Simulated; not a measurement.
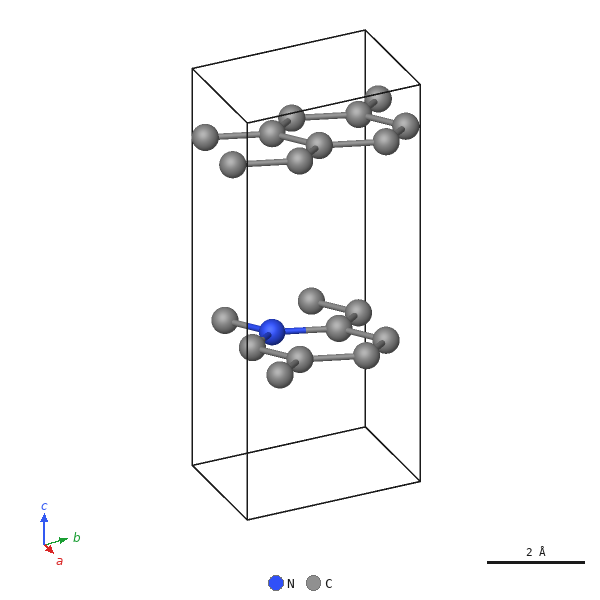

Ball-and-stick drawing of the structure, looking from a general direction. The frame is the supercell; atoms at its boundary are shown with their periodic copies. The host is C, in a cell of 16 sites, and the cell is neutral.

What imperfection does the supercell contain?

Answer. Nitrogen on a carbon site (a substitutional impurity). It is bonded to three C in a trigonal planar arrangement at about 1.4 Å.

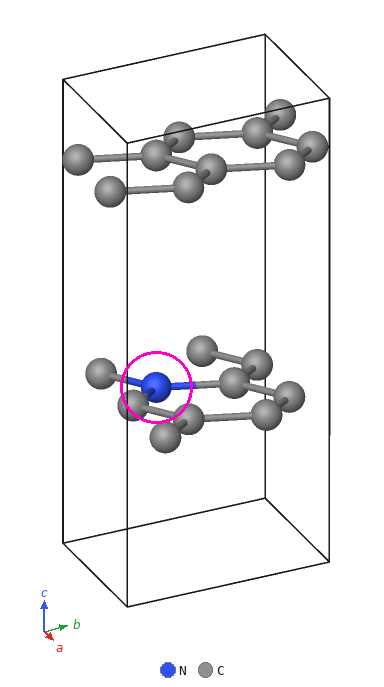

The same cell with a ring at the defect's site.

The atoms were relaxed in the host's cell with DFT PBE, scalar-relativistic, plane waves, PAW.

Time and hardware: the PBE relaxation behind this took 5.2 s of wall time on 4 threads of Intel Xeon Platinum 8581C (Emerald Rapids). Shared machine; development build.
